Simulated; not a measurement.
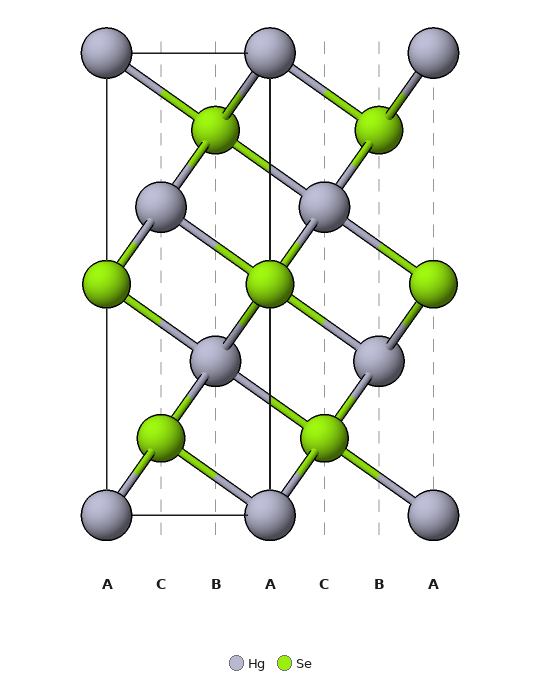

The picture looks along a close-packed row of the hexagonal mesh; [111] points upwards. The dashed lines mark the three columns A (0, 0), B (1/3, 2/3) and C (2/3, 1/3). The box is the hexagonal cell of the face-centred cubic lattice. The sequence starts with the first layer at or above the cell's origin.

HgSe (space group Fm-3m, No. 225): the input geometry of an electronic-structure calculation (not necessarily at equilibrium).

Q: Read off the stacking sequence over one period.

A: Hg(A) – Se(C) – Hg(B) – Se(A) – Hg(C) – Se(B) (six layers in 10.06 Å).

Q: How are the Se layers alone stacked?

A: Se layers alone: CAB, the cubic close-packed type.

Q: Which positions between or in the Se layers do the other atoms fill?

A: Hg: three octahedral sites, counted in one hexagonal cell.

Timing: the PBEsol single point behind this (2 atoms in its input) needed 5.4 s of wall time on one thread (processor not recorded). The program was a development build.
